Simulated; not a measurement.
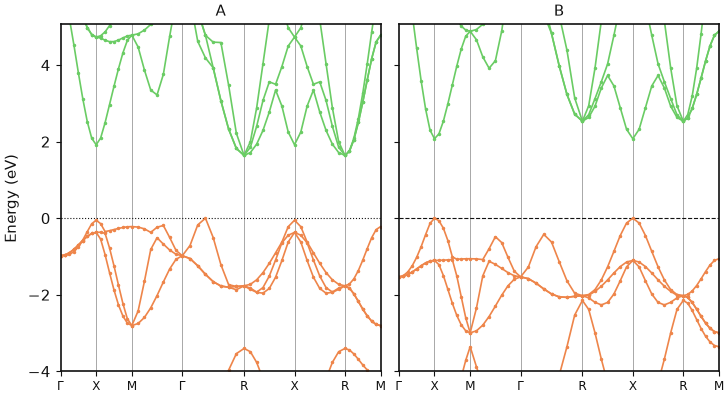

Band structures of two compounds with space group Pm-3m and 2 atoms in the cell that differ in one element, each in its own cell. Zero is the valence-band top, or the Fermi level for a metal. DFT, PBE, all-electron LAPW, scalar-relativistic, no spin polarisation.

Q: Which panel is which compound? They are TlCl and TlI.

A: A is TlI; B is TlCl. Gaps along the path: TlCl 2.08 eV (direct), at 28.2 Å³ per atom; TlI 1.64 eV (indirect), at 37.0 Å³ per atom. Going from Cl to the heavier I narrows the gap by 0.44 eV.

Spin-orbit coupling is left out, which matters for Tl and I.

Cost: of two timed runs behind this (inputs of 2 atoms), the shorter needed 8.6 s of wall time and the longer 13 s, on one thread (processor not recorded). The program was a development build.
